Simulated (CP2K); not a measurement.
Input of the run:

```
&GLOBAL
  PROJECT au_bands
  RUN_TYPE ENERGY_FORCE
  PRINT_LEVEL LOW
&END GLOBAL
&FORCE_EVAL
  METHOD QS
  STRESS_TENSOR ANALYTICAL
  &DFT
    BASIS_SET_FILE_NAME BASIS_MOLOPT_UZH
    POTENTIAL_FILE_NAME POTENTIAL_UZH
    &MGRID
      CUTOFF 500
      REL_CUTOFF 60
      NGRIDS 4
    &END MGRID
    &QS
      METHOD GPW
      EPS_DEFAULT 1.0E-10
    &END QS
    &KPOINTS
      SCHEME MONKHORST-PACK 11 11 6
      GAMMA_CENTERED T
      SYMMETRY T
      SYMMETRY_BACKEND SPGLIB
    &END KPOINTS
    &SCF
      SCF_GUESS ATOMIC
      EPS_SCF 1.0E-6
      MAX_SCF 100
      ADDED_MOS 16
      CHOLESKY OFF
      EPS_EIGVAL 1.0E-7
      &DIAGONALIZATION ON
        ALGORITHM STANDARD
      &END DIAGONALIZATION
      &MIXING ON
        METHOD BROYDEN_MIXING
        ALPHA 0.4
        BETA 1.5
        NBUFFER 8
      &END MIXING
      &SMEAR ON
        METHOD FERMI_DIRAC
        ELECTRONIC_TEMPERATURE [K] 300.557
      &END SMEAR
    &END SCF
    &XC
      &XC_FUNCTIONAL
        &GGA_X_PBE_SOL
        &END GGA_X_PBE_SOL
        &GGA_C_PBE_SOL
        &END GGA_C_PBE_SOL
      &END XC_FUNCTIONAL
    &END XC
    &PRINT
      &KPOINTS ON
      &END KPOINTS
      &MULLIKEN ON
      &END MULLIKEN
      &MO ON
        ENERGIES T
        OCCUPATION_NUMBERS T
        &EACH
          QS_SCF 0
        &END EACH
        ADD_LAST NUMERIC
      &END MO
      &BAND_STRUCTURE
        FILE_NAME bands.bs
        ADDED_MOS 2
        &KPOINT_SET
          UNITS B_VECTOR
          NPOINTS 8
          SPECIAL_POINT GAMMA 0.00000000 0.00000000 0.00000000
          SPECIAL_POINT M 0.50000000 0.00000000 0.00000000
          SPECIAL_POINT K 0.33333333 0.33333333 0.00000000
          SPECIAL_POINT GAMMA 0.00000000 0.00000000 0.00000000
          SPECIAL_POINT A 0.00000000 0.00000000 0.50000000
          SPECIAL_POINT L 0.50000000 0.00000000 0.50000000
          SPECIAL_POINT H 0.33333333 0.33333333 0.50000000
          SPECIAL_POINT A 0.00000000 0.00000000 0.50000000
        &END KPOINT_SET
        &KPOINT_SET
          UNITS B_VECTOR
          NPOINTS 8
          SPECIAL_POINT L 0.50000000 0.00000000 0.50000000
          SPECIAL_POINT M 0.50000000 0.00000000 0.00000000
        &END KPOINT_SET
        &KPOINT_SET
          UNITS B_VECTOR
          NPOINTS 8
          SPECIAL_POINT K 0.33333333 0.33333333 0.00000000
          SPECIAL_POINT H 0.33333333 0.33333333 0.50000000
        &END KPOINT_SET
      &END BAND_STRUCTURE
    &END PRINT
  &END DFT
  &SUBSYS
    &CELL
      A 2.9000000000 0.0000000000 0.0000000000
      B -1.4500000000 2.5114736710 0.0000000000
      C 0.0000000000 0.0000000000 4.8800000000
      PERIODIC XYZ
    &END CELL
    &COORD
      SCALED
      Au  0.6666666667 0.3333333333 0.2500000000
      Au  0.3333333333 0.6666666667 0.7500000000
    &END COORD
    &KIND Au
      BASIS_SET TZVP-MOLOPT-PBE-GTH-q11
      POTENTIAL GTH-PBE-q11
    &END KIND
    &PRINT
      &ATOMIC_COORDINATES ON
      &END ATOMIC_COORDINATES
      &CELL ON
      &END CELL
    &END PRINT
  &END SUBSYS
  &PRINT
    &FORCES ON
    &END FORCES
    &STRESS_TENSOR ON
    &END STRESS_TENSOR
  &END PRINT
&END FORCE_EVAL
```

System: hcp Au, space group P6_3/mmc, 2 atoms in the cell.

Level of theory: PBEsol, POTENTIAL_UZH Au GTH-PBE-q11; TZVP-MOLOPT-PBE-GTH basis, no spin polarisation, no spin-orbit coupling, 11×11×6 k mesh, Fermi-Dirac smearing of 0.026 eV; code CP2K 2026.2.

What does the calculation give for the electronic structure? The path is Γ–M–K–Γ–A–L–H–A|L–M|K–H.

A metal: 2 bands cross the Fermi level along this path. Bands cross the Fermi level on Γ–M, K–Γ, A–L, H–A and L–M, and not on M–K, Γ–A, L–H and K–H. At Γ the nearest levels lie 1.08 eV below and 2.60 eV above the Fermi level.

The potentials were made for another functional. The basis of atomic orbitals isn't converged, which shifts gaps and empty levels. Spin-orbit coupling is left out, which matters for Au. This isn't the form of Au at room conditions, which is fcc. Bands are joined in order of energy, so crossings between the computed points show as kinks or gaps.

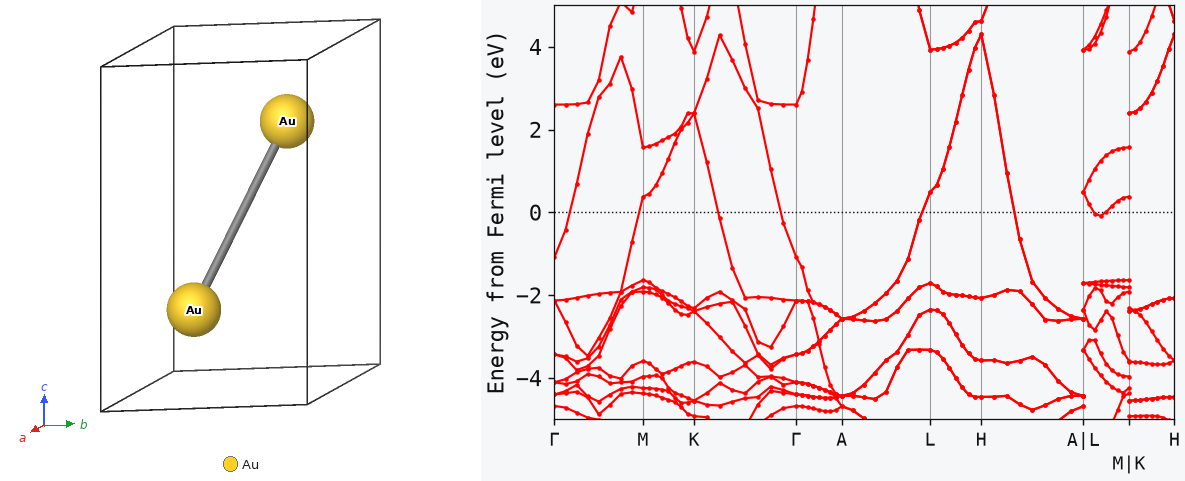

Band structure, beside the structure. Energies are counted from the Fermi level.

The PBEsol band structure behind this (2 atoms in its input) took 2.1 min (wall time) on one thread of Arm Neoverse V2. Launch command: `OMP_NUM_THREADS=1 cp2k.psmp -i au_bands.inp -o au_bands.out`. The host was shared, so the time is rough.
